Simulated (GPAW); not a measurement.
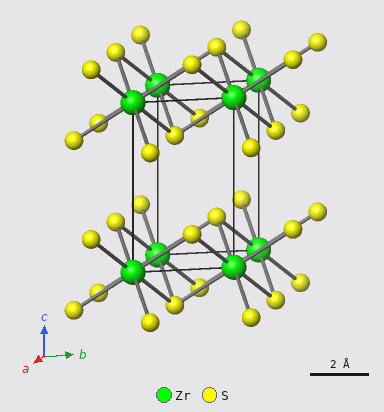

ZrS2, cadmium iodide (CdI₂, 1T) type, space group P-3m1 (No. 164), a = 3.691 Å, b = 3.691 Å, c = 6.041 Å, α = 90.00°, β = 90.00°, γ = 120.00°. Structure drawing (ball-and-stick), viewed slightly off an axis. The conventional unit cell is drawn as a box. Periodic images bonded to atoms of the box are shown as well. The cell is a structure listed in the Materials Project.

One fixed geometry was run with a growing Hubbard U on Zr d. Alike in all runs: GPAW 26.7.0; functional PBEsol; potentials PAW data sets generated in the run's folder for this functional; cutoff 600 eV; k mesh 8 × 8 × 5 on the run's cell of 3 atoms; occupations fermi-dirac, width 0.05 eV; no spin polarisation; no spin-orbit coupling.

| U (eV) | gap (eV) | pressure (GPa) |
| --- | --- | --- |
| 0 | 0.96 | -2.8 |
| 1 | ? | ? |
| 2 | 1.25 | -1.0 |
| 3 | 1.40 | 0.0 |
| 4 | 1.56 | 0.9 |
| 6 | 1.89 | 2.9 |
| 8 | 2.19 | 4.9 |

**What would you expect at U = 1 eV?**

At U = 1 eV the run gave a gap of 1.10 eV and a pressure of -1.9 GPa. A straight line between the neighbouring rows gives 1.10 eV, which is close.

Total energies at different U can't be compared. Gaps are the least found among the computed k-points, which can miss the band edges.

Caveat: GGAs such as PBE, without a dispersion term, bind van der Waals layers too weakly, while LDA tends to overbind them.

Wall-clock times with 3 atoms in the input: PBEsol band structure, 91 s; PBEsol+U band structure (6 runs), 92 s to 1.7 min each. They ran on one thread of Arm Neoverse V2. This isn't a like-for-like benchmark. The hosts were shared with other jobs.
